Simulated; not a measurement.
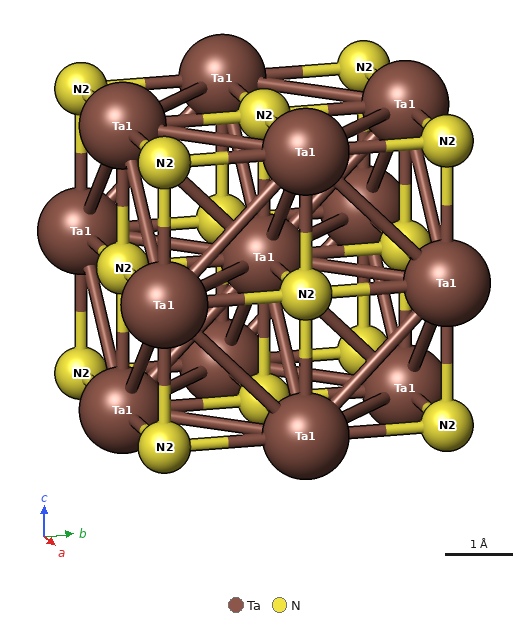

Fig. 1: The structure as given in the input (ball-and-stick view of the cell 4 times as large as that of the calculation, set on its symmetry axes, seen slightly off an axis; atoms are numbered from 1 in the order of the input).

## TaN: a failed or faulty run and its cure

System: TaN (Fm-3m, 2 atoms in the cell).
Method of run A: DFT, r2SCAN, plane waves, PAW.

The structure derives from a Materials Project entry. Text and figures count atoms from 1; the logs count them from 0 in places.

## Input, run A
```yaml
crystal:
  lattice:
    - [0.0, 2.211323, 2.211323]
    - [2.211323, 0.0, 2.211323]
    - [2.211323, 2.211323, 0.0]
  atoms:
    - { symbol: Ta, position: [0.5, 0.5, 0.5] }
    - { symbol: "N", position: [0.0, 0.0, 0.0] }
hamiltonian:
  xc: r2scan
  pseudopotentials: { kind: paw }
kpoints:
  mp_grid: { grid: [6, 6, 6] }
scf:
  occupations: { method: fermi_dirac, width: 0.05 }
  convergence: { dr2_threshold: 0.0 }
  max_iter: 75
output:
  forces: true
  stress: true
  eigenvalues: true
```

Command:
```bash
dft run input.yaml --threads 2 --pin off --max-ram 5632MiB --backend cpu --events-out ev --progress --plain --runs-dir out
```

Hardware: 2 threads of AMD EPYC 7571, 128 GiB of memory available, shared host.

## Output (run A)
```
Error: invalid value for `scf.convergence.dr2_threshold`: must be finite and > 0; got 0 eV
```

> Diagnose this run and give a change of the input that cures it.

This input holds a deliberate fault: a threshold that can't be met (`scf.convergence.dr2_threshold`). The program refused the input: “invalid value for `scf.convergence.dr2_threshold`: must be finite and > 0; got 0 eV”

A run of the same system that converges differs from this input as follows (lines with − go, lines with + come):
```diff
-  convergence: { dr2_threshold: 0.0 }
-  max_iter: 75
```

## Output, shortened to warnings, some set-up lines, iterations and results (run B)
```
Basis set: ecut = 500 eV, 537 PW (Γ), exchange–correlation on 96×96×96 points (64 copies of the dense FFT grid, shifted against one another)
Symmetry: 48 space group operations
k-points: 16 of 216
Initial density: superposition of atomic densities (neutral atoms: chi_scale 0, normalization atom), corrected by the library's trained network
[...]
SCF iter   1: F=—  HF=-10330.921773 eV  |F-HF|=—  |Δ(HF+E_count)|=         —  Δρ=7.60e-3  dr2=5.39e-3  dr2_τ=1.29e-1  ethr=1.77e-3  ⟨swp⟩=6.0  Hψ=2616  notcnv=0  defer=4
SCF iter   2: F=—  HF=-10330.989919 eV  |F-HF|=—  |Δ(HF+E_count)|=   6.81e-2  Δρ=5.18e-3  dr2=2.21e-3  dr2_τ=2.54e-4  ethr=2.99e-5  ⟨swp⟩=2.0  Hψ=621  notcnv=0  defer=33
SCF iter   3: F=—  HF=-10330.991046 eV  |F-HF|=—  |Δ(HF+E_count)|=   1.13e-3  Δρ=1.74e-3  dr2=6.11e-4  dr2_τ=7.03e-5  ethr=1.23e-5  ⟨swp⟩=3.0  Hψ=466  notcnv=0  defer=33
SCF iter   4: F=—  HF=-10330.991020 eV  |F-HF|=—  |Δ(HF+E_count)|=   2.60e-5  Δρ=6.29e-4  dr2=8.59e-5  dr2_τ=1.55e-5  ethr=3.39e-6  ⟨swp⟩=2.1  Hψ=327  notcnv=0  defer=33
SCF iter   5: F=—  HF=-10330.990999 eV  |F-HF|=—  |Δ(HF+E_count)|=   2.12e-5  Δρ=2.07e-4  dr2=7.31e-6  dr2_τ=1.64e-6  ethr=4.77e-7  ⟨swp⟩=2.0  Hψ=305  notcnv=0  defer=33
SCF iter   6: F=—  HF=-10330.991001 eV  |F-HF|=—  |Δ(HF+E_count)|=   1.83e-6  Δρ=1.61e-4  dr2=5.34e-6  dr2_τ=1.37e-7  ethr=4.06e-8  ⟨swp⟩=1.0  Hψ=239  notcnv=0  defer=33
SCF iter   7: F=—  HF=-10330.991001 eV  |F-HF|=—  |Δ(HF+E_count)|=   3.48e-7  Δρ=5.86e-5  dr2=7.68e-7  dr2_τ=1.64e-8  ethr=2.97e-8  ⟨swp⟩=2.1  Hψ=316  notcnv=0  defer=33
SCF iter   8: F=-10330.991001 eV  HF=-10330.991001 eV  |F-HF|=7.98e-9  |Δ(HF+E_count)|=   1.26e-8  Δρ=9.70e-6  dr2=2.10e-8  dr2_τ=3.83e-10  ethr=5.56e-10  ⟨swp⟩=7.3  Hψ=1250  …
SCF 1 converged in 8 iterations: F = -10330.991001 eV  dr2 = 2.10e-8
SCF converged after 8 iterations
Free energy (F): -10330.991001 eV
Harris-Foulkes:  -10330.991001 eV  (|F-HF|=7.98e-9)
Internal energy: -10330.978641 eV  (E = F + TS)
E sigma→0 (E₀):  -10330.984821 eV
Entropy (-TS):   -0.012361 eV (-6.180 meV/atom)
Fermi energy:    21.415447 eV
--- Per-component energies (eV) ---
  E_band       = -66.312452
  E_kinetic    = 501.891710
  E_local      = -595.756287  (includes V_loc(G=0)·N_el)
  E_nonlocal   = 59.406845
  E_hartree    = 200.403045
  E_xc         = -265.431735
  E_vxc        = -308.187025  (∫ρ·V_xc dr)
  E_paw        = -8552.086322  (= ΣΔE_a)
  E_vpaw       = -140.411921  (= ΣTr[D̂ρ^β])
  E_aug_tail   = 0.000065  (compensation charges beyond the density's cutoff)
  E_vtau       = 15.936615  (kinetic-family band-sum trace: ∫τ·v_τ [+ j·A + Jᵃ·Aᵃ] dr)
  E_ewald      = -1678.620117
  E_core_change = -0.785845  (= ΣΔE_core)
  E_smearing   = -0.012361  (= −TS)
  E_closure    = -0.000000  (closes the sum)
  Σ components = -10330.991001   (vs F -10330.991001, Δ=0.00e0)
--- Forces (eV/Å), atoms counted from 1 ---
  atom   1  Ta     0.00000000    -0.00000000    -0.00000000
  atom   2  N     -0.00000000    -0.00000000     0.00000000
  max |Σ_I F_I| component: 2.96e-29 eV/Å
--- Stress (GPa, compression-positive) ---
       -5.560718       0.000000       0.000000
        0.000000      -5.560718       0.000000
        0.000000      -0.000000      -5.560718
  P = ⅓ Tr σ = -5.5607 GPa (-55.607 kbar)
```

## The two runs side by side

| quantity | run A | run B |
| --- | --- | --- |
| outcome | refused | converged |
| free energy per atom (eV) | – | −5165.4955 |
| gap on the mesh (eV) | – | 0.00 |
| pressure (GPa) | – | −5.56 |
| volume per atom (Å³) | – | 10.81 |
| largest force (eV/Å) | – | 0.000 |
| SCF iterations | – | 8 |
| irreducible k-points | – | 16 |
| plane waves at Γ | – | 537 |

Notes on run B: Spin–orbit coupling is left out, which matters for Ta. The cell is under a tension of 5.6 GPa at this level, so it is not at its volume of zero pressure.
